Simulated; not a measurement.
Input of the run:

```
crystal:
  lattice:
    - [3.318, 0.0, 0.0]
    - [0.0, 3.318, 0.0]
    - [0.0, 0.0, 3.318]
  atoms:
    - { symbol: Zr, position: [0.5, 0.5, 0.5] }
    - { symbol: Ir, position: [0.0, 0.0, 0.0] }
kpoints:
  mp_grid: { grid: [10, 10, 10] }
  band_path:
    path:
      - [0.0, 0.0, 0.0]
      - [0.0, 0.5, 0.0]
      - [0.5, 0.5, 0.0]
      - [0.0, 0.0, 0.0]
      - [0.5, 0.5, 0.5]
      - [0.0, 0.5, 0.0]
      - [0.5, 0.5, 0.5]
      - [0.5, 0.5, 0.0]
    npoints: 8
scf:
  occupations: { method: fermi_dirac, width: 0.05 }
hamiltonian:
  xc: pbesol
  pseudopotentials: { kind: all_electron, datasets: crystal }
output:
  forces: true
  stress: true
  eigenvalues: true
  efg: { contact_densities: true }
```

Command:
```bash
dft run input.yaml --threads 1 --pin off --max-ram 3072MiB --backend cpu --events-out ev --progress --plain --runs-dir out
```

What will the band structure look like? The path is Γ–X–M–Γ–R–X–R–M.

A metal: 2 bands cross the Fermi level along this path. Bands cross the Fermi level on Γ–X, X–M, Γ–R, R–X, X–R and R–M, and not on M–Γ. At Γ the nearest levels lie 2.39 eV below and 1.28 eV above the Fermi level.

The cell is at −9 GPa in this functional. Spin-orbit coupling is left out, which matters for Ir.

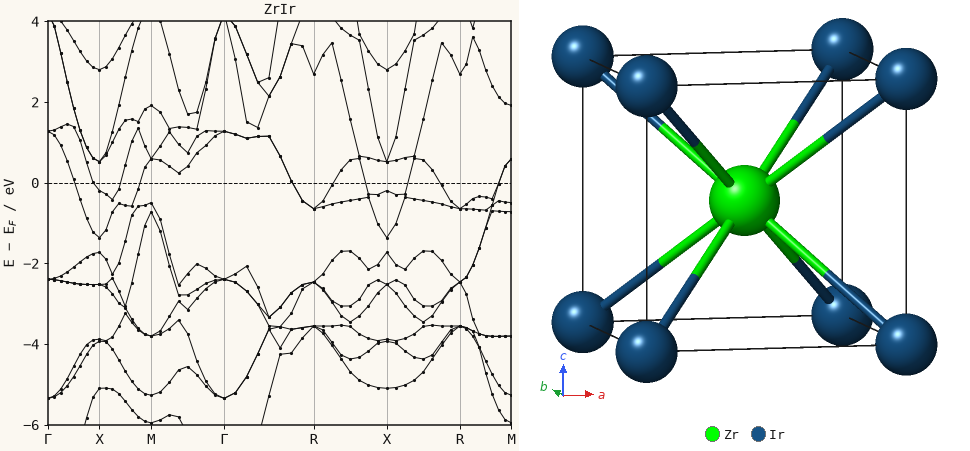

Band structure, beside the structure. Energies are counted from the Fermi level. The path runs straight from each named point to the next.

The calculation behind this (2 atoms in its input) needed 12 s of wall time on one thread of Arm Neoverse V2, with a peak memory of 0.45 GiB. The host was shared with other jobs. The program was a development build.
